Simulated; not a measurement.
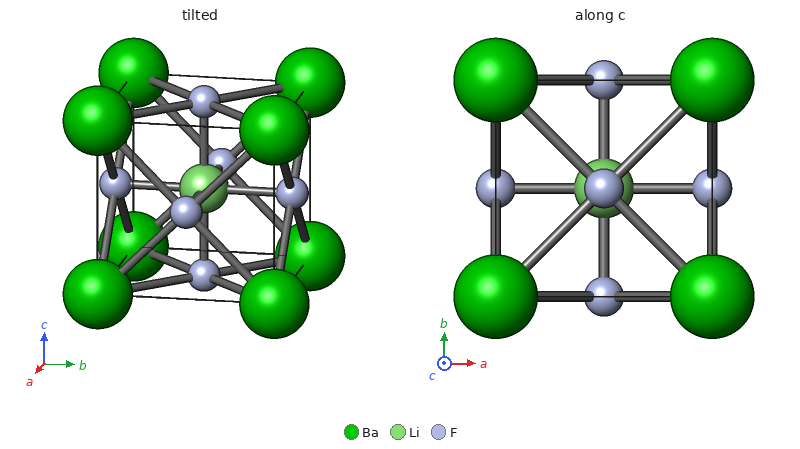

The structure above is drawn in ball-and-stick style and viewed slightly off an axis and along the c axis. Atoms at the boundary of the conventional unit cell (the box) are drawn once for each face, edge or corner they touch.

BaLiF3, cubic perovskite, space group Pm-3m (No. 221), a = 3.981 Å, b = 3.981 Å, c = 3.981 Å, α = 90.00°, β = 90.00°, γ = 90.00°. The model was built from a structure listed in the Materials Project. Earlier steps of the study may have refined or changed the cell and positions. An electronic-structure calculation with the program was run on it.

This one geometry was computed with an electronic-structure code (DFT, plane waves, PAW) at six levels of theory: PBE, dielectric-dependent PBE0 (fraction 1/eps_inf of PBE), PBE with spin-orbit coupling, LDA, r2SCAN and PBE0. It was relaxed beforehand with r2SCAN.

> Which level gives the highest pressure at this volume, and what does that say about its equilibrium volume?

Highest: PBE (3.0 GPa) and PBE with spin-orbit coupling (3.0 GPa), which points to the largest equilibrium volume. Lowest, with the smallest volume: LDA (-5.6 GPa). Levels within 0.5 GPa of each other can't be told apart.

> How does the band gap change with the level of theory?

LDA: a gap of 6.58 eV, direct; PBE with spin-orbit coupling: a gap of 6.69 eV, direct; PBE: a gap of 6.74 eV, direct; r2SCAN: a gap of 7.40 eV, direct; PBE0: a gap of 9.52 eV, direct; dielectric-dependent PBE0 (fraction 1/eps_inf of PBE): a gap of 11.00 eV, direct.

> Collect the results in a table.

| level | cutoff (eV) | k-mesh of the run's cell | gap (eV) | pressure (GPa) |
| --- | --- | --- | --- | --- |
| PBE | 420 | 6×6×6 | 6.74 | 3.0 |
| dielectric-dependent PBE0 (fraction 1/eps_inf of PBE) | 420 | 4×4×4 | 11.00 | -0.5 |
| PBE with spin-orbit coupling | 420 | 6×6×6 | 6.69 | 3.0 |
| LDA | 420 | 6×6×6 | 6.58 | -5.6 |
| r2SCAN | 500 | 6×6×6 | 7.40 | 0.0 |
| PBE0 | 420 | 4×4×4 | 9.52 | 0.7 |

Gaps are taken on the k-mesh, the band path or extra points of each run.

Time and hardware: 6 timed runs behind this (inputs of 5 atoms) took 1.2 to 52 s of wall time each (median 10 s), on 2 threads of AMD EPYC 7R13 (Zen 3), plus one NVIDIA H100 GPU for 3 of the runs. Of these: LDA single point, 1.2 s on 2 threads; PBE band structure, 1.9 s on 2 threads; r2SCAN single point, 2.2 s on 2 threads; PBE0 single point, 52 s on one NVIDIA H100 GPU, with 2 threads. Each time covers all that its run computed. The hosts were shared with other jobs. The program was a development build.
